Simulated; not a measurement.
# Single-point calculation of Si

Si (C2/m, 32 atoms in the cell), computed with DFT PBE, scalar-relativistic, plane waves, PAW, no spin polarisation.

The structure derives from a Materials Project entry. Figures and captions count atoms from 1; the log counts them from 0 in places.

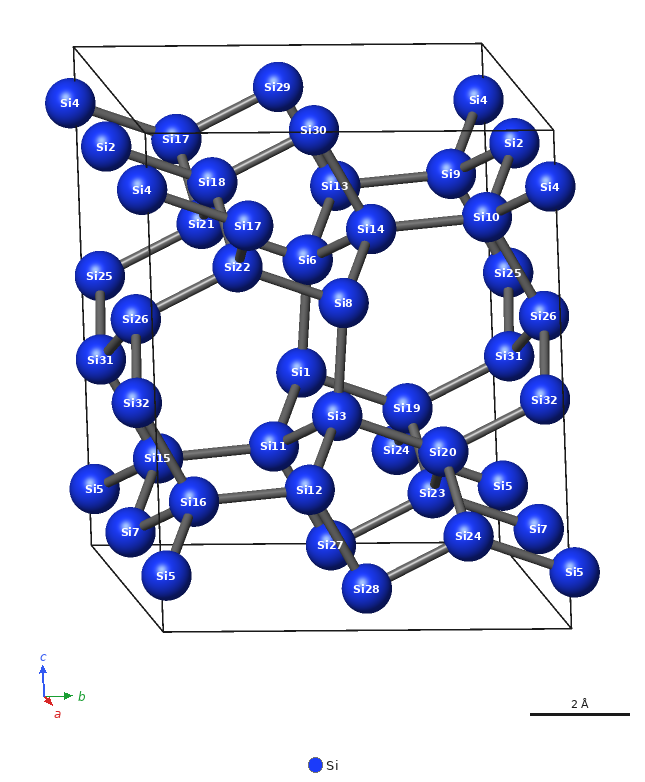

The input geometry (ball-and-stick view of the cell of the calculation, seen slightly off an axis; atoms are numbered from 1 in the order of the input). Near neighbours in the crystal (not all of them lie inside the picture): Si has 4 Si at 2.32 to 2.41 Å.

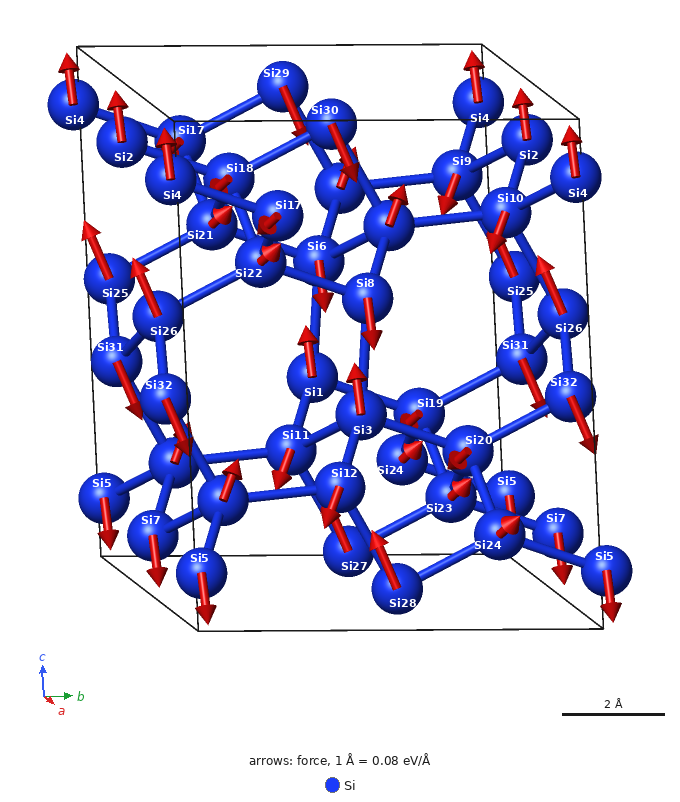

Forces on the atoms as red arrows (ball-and-stick view of the cell of the calculation, seen slightly off an axis; atoms are numbered from 1 in the order of the input). The largest act on Si25, Si26, Si27, Si28, Si29, Si30 and 2 more (0.10 eV/Å); Si1, Si2, Si3, Si4, Si5, Si6 and 2 more (0.09 eV/Å); Si9, Si10, Si11, Si12, Si13, Si14 and 2 more (0.07 eV/Å); Si17, Si18, Si19, Si20, Si21, Si22 and 2 more (0.06 eV/Å). 

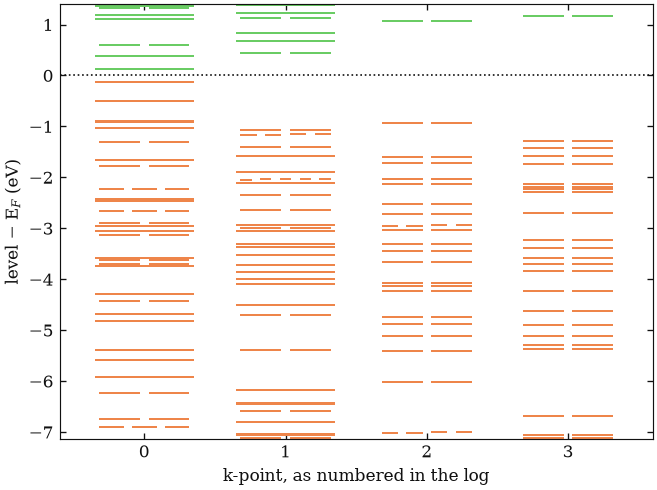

Kohn–Sham levels near the Fermi level (dotted) at the few k-points that the log prints; levels within 0.02 eV of each other stand side by side. Among these points the highest filled and lowest empty levels are 0.26 eV apart, which is the gap on the mesh.

The input and output of the run follow.

Input file
```yaml
crystal:
  lattice:
    - [-1.0e-06, -7.691861, 0.0]
    - [6.1674, 1.922965, 6.288814]
    - [-7.661131, 1.922965, 6.288814]
  atoms:
    - { symbol: Si, position: [0.218491, 0.492512, 0.381452] }
    - { symbol: Si, position: [0.468491, 0.992512, 0.881452] }
    - { symbol: Si, position: [0.718491, 0.492512, 0.381452] }
    - { symbol: Si, position: [0.968491, 0.992512, 0.881452] }
    - { symbol: Si, position: [0.031509, 0.007488, 0.118548] }
    - { symbol: Si, position: [0.281509, 0.507488, 0.618548] }
    - { symbol: Si, position: [0.531509, 0.007488, 0.118548] }
    - { symbol: Si, position: [0.781509, 0.507488, 0.618548] }
    - { symbol: Si, position: [0.163349, 0.885698, 0.767698] }
    - { symbol: Si, position: [0.663349, 0.885698, 0.767698] }
    - { symbol: Si, position: [0.413349, 0.385698, 0.267698] }
    - { symbol: Si, position: [0.913349, 0.385698, 0.267698] }
    - { symbol: Si, position: [0.086651, 0.614302, 0.732302] }
    - { symbol: Si, position: [0.586651, 0.614302, 0.732302] }
    - { symbol: Si, position: [0.336651, 0.114302, 0.232302] }
    - { symbol: Si, position: [0.836651, 0.114302, 0.232302] }
    - { symbol: Si, position: [0.014327, 0.241397, 0.815911] }
    - { symbol: Si, position: [0.514327, 0.241397, 0.815911] }
    - { symbol: Si, position: [0.264327, 0.741397, 0.315911] }
    - { symbol: Si, position: [0.764327, 0.741397, 0.315911] }
    - { symbol: Si, position: [0.235673, 0.258603, 0.684089] }
    - { symbol: Si, position: [0.735673, 0.258603, 0.684089] }
    - { symbol: Si, position: [0.485673, 0.758603, 0.184089] }
    - { symbol: Si, position: [0.985673, 0.758603, 0.184089] }
    - { symbol: Si, position: [0.146394, 0.019898, 0.565679] }
    - { symbol: Si, position: [0.646394, 0.019898, 0.565679] }
    - { symbol: Si, position: [0.396394, 0.519898, 0.065679] }
    - { symbol: Si, position: [0.896394, 0.519898, 0.065679] }
    - { symbol: Si, position: [0.103606, 0.480102, 0.934321] }
    - { symbol: Si, position: [0.603606, 0.480102, 0.934321] }
    - { symbol: Si, position: [0.353606, 0.980102, 0.434321] }
    - { symbol: Si, position: [0.853606, 0.980102, 0.434321] }
basis:
  ecutwfc: 420
  fft_grid_basis: typed
kpoints:
  mp_grid: { grid: [2, 2, 1] }
hamiltonian:
  xc: pbe
  pseudopotentials: { kind: paw }
scf:
  occupations: { method: gaussian, width: 0.05 }
output:
  forces: true
  stress: false
  eigenvalues: true
  bader: false
  write_density: true
  volumetric_format: npy
```

Launch command:
```bash
dft run input.yaml --threads 4 --pin off --max-ram 10240MiB --backend cpu --events-out ev --progress --plain --runs-dir out
```

Output
```
Engine: dft, aarch64-unknown-linux-gnu
Pseudopotentials: kind: paw
Pseudopotential: Si, paw, valence charge 4, recommended cutoff 420 eV (normal), Si.paw
Functional definition: PBE
  parameter kappa = 0.804
  parameter beta = 0.06672455060314922
  exchange = pbe_x(kappa = kappa, mu = beta*pi^2/3)
  correlation = pbe_c(beta = beta)
Crystal: 32 atoms, lattice volume = 668.923 Å³
Basis set: ecut = 420 eV, 13067 PW (Γ), exchange–correlation on 108×128×144 points (8 copies of the dense FFT grid, shifted against one another)
Bands: 96, of which v1, the nominal top of the filled ones, is band 64 counted from 1 (63 counted from 0)
Symmetry: 8 space group operations
Space group: C2/m (ITA 12), of the structure as read, at distance tolerance 8.7e-5 Å
k-points: 4
Non-local potential: Si, projectors of the file, l = 0: 2, l = 1: 2, l = 2: 2
PAW form: soft (Blöchl's): semilocal exchange-correlation on the pseudo side does not see the compensation charge
PAW one-centre angular grid: Si, 110 points (default); XC on 64 Gauss nodes
Initial density: superposition of atomic densities (neutral atoms: chi_scale 0, normalization atom), corrected by the library's trained network
Initial wavefunctions: pseudopotential atomic-orbital guess
Functional: x = pbe(κ = 0.804, μ = 0.2195149727645171), c = pbe(β = 0.06672455060314922)
SCF iter   1: F=—  HF=-20342.883419 eV  |F-HF|=—  |Δ(HF+E_count)|=         —  Δρ=1.90e-3  dr2=3.81e-2  ethr=1.77e-3  ⟨swp⟩=6.8  Hψ=1948  notcnv=0  defer=22
preconditioner: auto → Resta (q_TF=auto, 2.071 Å⁻¹)  ε∞=5.4  [insulator: Δε(μ)=0.296 eV  Ē_g=7.771 eV  σ=0.050 eV  W_gap=1.00  n_scr=106 (ndim 8)  ℏωp=16.2 eV  f_vac=0.000  D(μ)=0.00/eV (n_scr^D=0)  ε∞_Penn≈5.4]
SCF iter   2: F=—  HF=-20342.882359 eV  |F-HF|=—  |Δ(HF+E_count)|=   1.06e-3  Δρ=1.05e-3  dr2=1.06e-2  ethr=2.98e-5  ⟨swp⟩=3.0  Hψ=685  notcnv=0  defer=35
SCF iter   3: F=—  HF=-20342.882077 eV  |F-HF|=—  |Δ(HF+E_count)|=   2.82e-4  Δρ=1.59e-4  dr2=2.03e-4  ethr=8.32e-6  ⟨swp⟩=2.0  Hψ=495  notcnv=0
automatic band count: iteration 3 solves 74 bands in place of 96: the levels show a gap, and the empty bands left out lie too high to hold charge; the band table lists the bands solved (type scf.n_extra_bands for more)
SCF iter   4: F=—  HF=-20342.882302 eV  |F-HF|=—  |Δ(HF+E_count)|=   2.25e-4  Δρ=4.78e-5  dr2=2.27e-5  ethr=1.59e-7  ⟨swp⟩=2.2  Hψ=535  notcnv=0
SCF iter   5: F=—  HF=-20342.882561 eV  |F-HF|=—  |Δ(HF+E_count)|=   2.60e-4  Δρ=1.13e-5  dr2=1.97e-6  ethr=1.78e-8  ⟨swp⟩=2.0  Hψ=539  notcnv=0
SCF iter   6: F=—  HF=-20342.882565 eV  |F-HF|=—  |Δ(HF+E_count)|=   3.31e-6  Δρ=3.49e-6  dr2=1.86e-7  ethr=1.54e-9  ⟨swp⟩=2.0  Hψ=541  notcnv=0
SCF iter   7: F=-20342.882565 eV  HF=-20342.882565 eV  |F-HF|=3.64e-9  |Δ(HF+E_count)|=   1.77e-7  Δρ=7.72e-7  dr2=8.42e-9  ethr=7.81e-11  ⟨swp⟩=10.5  Hψ=1358  notcnv=0
SCF 1 converged in 7 iterations: F = -20342.882565 eV  dr2 = 8.42e-9
  greatest PAW one-centre occupation: 0.637 electrons in one spin orbital (limit 2), on the Si atom at site 23 (counted from 0), in its partial waves of l = 0
SCF converged after 7 iterations
Free energy (F): -20342.882565 eV
Harris-Foulkes:  -20342.882565 eV  (|F-HF|=3.64e-9)
Internal energy: -20342.882552 eV  (E = F + TS)
E sigma→0 (E₀):  -20342.882558 eV
Entropy (-TS):   -0.000013 eV (-0.000 meV/atom)
Fermi energy:    6.127522 eV
--- Per-component energies (eV) ---
  E_band       = 97.281456
  E_kinetic    = 1291.749980
  E_local      = -1137.719662  (includes V_loc(G=0)·N_el)
  E_nonlocal   = 829.525839
  E_hartree    = 343.658336
  E_xc         = -1764.631142
  E_vxc        = -1493.981611  (∫ρ·V_xc dr)
  E_paw        = -16409.430542  (= ΣΔE_a)
  E_vpaw       = -79.608576  (= ΣTr[D̂ρ^β])
  E_aug_tail   = 0.000195  (compensation charges beyond the density's cutoff)
  E_ewald      = -3496.035556
  E_smearing   = -0.000013  (= −TS)
  E_closure    = -0.000000  (closes the sum)
  Σ components = -20342.882565   (vs F -20342.882565, Δ=0.00e0)
--- Forces (eV/Å), atoms counted from 1 ---
  atom   1  Si    -0.06081523     0.03558333     0.04783416
  atom   2  Si    -0.06081523     0.03558333     0.04783416
  atom   3  Si    -0.06081523     0.03558333     0.04783416
  atom   4  Si    -0.06081523     0.03558333     0.04783416
  atom   5  Si     0.06081523    -0.03558333    -0.04783416
  atom   6  Si     0.06081523    -0.03558333    -0.04783416
  atom   7  Si     0.06081523    -0.03558333    -0.04783416
  atom   8  Si     0.06081523    -0.03558333    -0.04783416
  atom   9  Si     0.02727663    -0.02478834    -0.06286743
  atom  10  Si     0.02727663    -0.02478834    -0.06286743
  atom  11  Si     0.02727663    -0.02478834    -0.06286743
  atom  12  Si     0.02727663    -0.02478834    -0.06286743
  atom  13  Si    -0.02727663     0.02478834     0.06286743
  atom  14  Si    -0.02727663     0.02478834     0.06286743
  atom  15  Si    -0.02727663     0.02478834     0.06286743
  atom  16  Si    -0.02727663     0.02478834     0.06286743
  atom  17  Si     0.01312844     0.03756217    -0.04168146
  atom  18  Si     0.01312844     0.03756217    -0.04168146
  atom  19  Si     0.01312844     0.03756217    -0.04168146
  atom  20  Si     0.01312844     0.03756217    -0.04168146
  atom  21  Si    -0.01312844    -0.03756217     0.04168146
  atom  22  Si    -0.01312844    -0.03756217     0.04168146
  atom  23  Si    -0.01312844    -0.03756217     0.04168146
  atom  24  Si    -0.01312844    -0.03756217     0.04168146
  atom  25  Si    -0.09215420     0.02929400     0.03154370
  atom  26  Si    -0.09215420     0.02929400     0.03154370
  atom  27  Si    -0.09215420     0.02929400     0.03154370
  atom  28  Si    -0.09215420     0.02929400     0.03154370
  atom  29  Si     0.09215420    -0.02929400    -0.03154370
  atom  30  Si     0.09215420    -0.02929400    -0.03154370
  atom  31  Si     0.09215420    -0.02929400    -0.03154370
  atom  32  Si     0.09215420    -0.02929400    -0.03154370
  max |Σ_I F_I| component: 2.78e-17 eV/Å
--- Band table (eV) ---
  k-point 0: bands = ["-6.1892", "-5.3849", "-5.0016", "-4.2490", "-4.0359", "-4.0359", "-3.9496", "-3.7279", "-3.6962", "-3.6879", "-3.6879", "-3.2343", "-3.2343", "-3.1687", "-2.2790", "-2.2790", "-1.7256", "-1.7256", "-1.3139", "-0.7819", "-0.7700", "-0.7700", "-0.6210", "-0.6210", "-0.1089", "-0.1089", "0.2182", "0.5333", "0.7391", "1.3150", "1.4487", "1.6913", "1.6913", "1.8319", "2.3929", "2.4253", "2.4253", "2.4985", "2.4985", "2.5358", "2.9895", "2.9895", "3.0800", "3.1790", "3.2397", "3.2397", "3.4581", "3.4718", "3.4718", "3.6587", "3.7127", "3.8903", "3.8903", "3.9020", "4.3524", "4.3524", "4.4733", "4.8238", "4.8256", "5.0990", "5.2082", "5.2398", "5.6266", "5.9953", "6.2598", "6.5143", "6.7207", "6.7207", "7.2267", "7.3126", "7.4563", "7.4563", "7.4896", "7.6476"]
  k-point 1: bands = ["-5.8231", "-5.8231", "-4.8364", "-4.8364", "-4.0173", "-4.0173", "-4.0107", "-3.9865", "-3.9310", "-3.4904", "-3.3681", "-2.8892", "-2.6722", "-2.6297", "-2.6297", "-2.3357", "-1.8375", "-1.1769", "-0.9975", "-0.9975", "-0.9320", "-0.9080", "-0.6679", "-0.4546", "-0.4546", "-0.3300", "-0.3066", "-0.0433", "0.7443", "0.7443", "1.4346", "1.4346", "1.6225", "2.0254", "2.1358", "2.2704", "2.4070", "2.6089", "2.7634", "2.8210", "3.0701", "3.1318", "3.1318", "3.1889", "3.4870", "3.4870", "3.7793", "3.7845", "4.0229", "4.0795", "4.0915", "4.0915", "4.0936", "4.0936", "4.2343", "4.5383", "4.7195", "4.7195", "4.9592", "4.9592", "4.9704", "4.9704", "5.0538", "5.0538", "6.5716", "6.5716", "6.8084", "6.9712", "7.2496", "7.2496", "7.3551", "7.5113", "7.5317", "7.5758"]
  k-point 2: bands = ["-5.6021", "-5.6021", "-4.9485", "-4.9485", "-4.4964", "-4.4964", "-3.7302", "-3.7302", "-3.5453", "-3.5453", "-3.3788", "-3.3788", "-3.0524", "-3.0524", "-2.5506", "-2.5506", "-1.7534", "-1.7534", "-0.8980", "-0.8980", "-0.8782", "-0.8782", "0.1181", "0.1181", "0.7245", "0.7245", "1.0188", "1.0188", "1.2433", "1.2433", "1.3851", "1.3851", "1.8897", "1.8897", "1.9985", "1.9985", "2.0480", "2.0480", "2.4591", "2.4591", "2.6727", "2.6727", "2.8228", "2.8228", "3.0853", "3.0853", "3.1669", "3.1669", "3.1846", "3.1846", "3.4021", "3.4021", "3.5985", "3.5985", "3.9881", "3.9881", "4.0969", "4.0969", "4.4181", "4.4181", "4.5219", "4.5219", "5.1925", "5.1925", "7.2002", "7.2002", "7.8125", "7.8125", "7.9064", "7.9064", "8.1466", "8.1466", "8.1700", "8.1700"]
  k-point 3: bands = ["-5.4365", "-5.4365", "-5.0659", "-5.0659", "-4.5304", "-4.5304", "-4.2432", "-4.2432", "-3.6633", "-3.6633", "-3.2609", "-3.2609", "-2.4958", "-2.4958", "-1.9572", "-1.9572", "-1.6950", "-1.6950", "-0.9910", "-0.9910", "-0.9284", "-0.9284", "-0.5485", "-0.5485", "0.7543", "0.7543", "0.8376", "0.8376", "1.0121", "1.0121", "1.2333", "1.2333", "1.5117", "1.5117", "1.8973", "1.8973", "2.2826", "2.2826", "2.4334", "2.4334", "2.5359", "2.5359", "2.7351", "2.7351", "2.8982", "2.8982", "3.4225", "3.4225", "3.8356", "3.8356", "3.8945", "3.8945", "3.9428", "3.9428", "4.0051", "4.0051", "4.3970", "4.3970", "4.5459", "4.5459", "4.6994", "4.6994", "4.8482", "4.8482", "7.3046", "7.3046", "7.5654", "7.5654", "7.8560", "7.8560", "7.9590", "7.9590", "8.3022", "8.3022"]
```

Summary

```tsv
quantity	value
outcome	converged
space group (tolerance 0.01 Å)	C2/m (12)
electrons treated	128
free energy	−20342.8826 eV
Fermi energy	6.128 eV
gap on the k-point mesh	0.26 eV
largest force (length of the vector)	0.102 eV/Å
hardware	4 threads of Arm Neoverse V1, 24 GiB of memory available, shared host
wall time	4.2 s (CPU time 16 s)
peak memory	1.7 GiB
```

Notes

The k-point mesh is coarse for a cell of this size, so the results may not be converged.
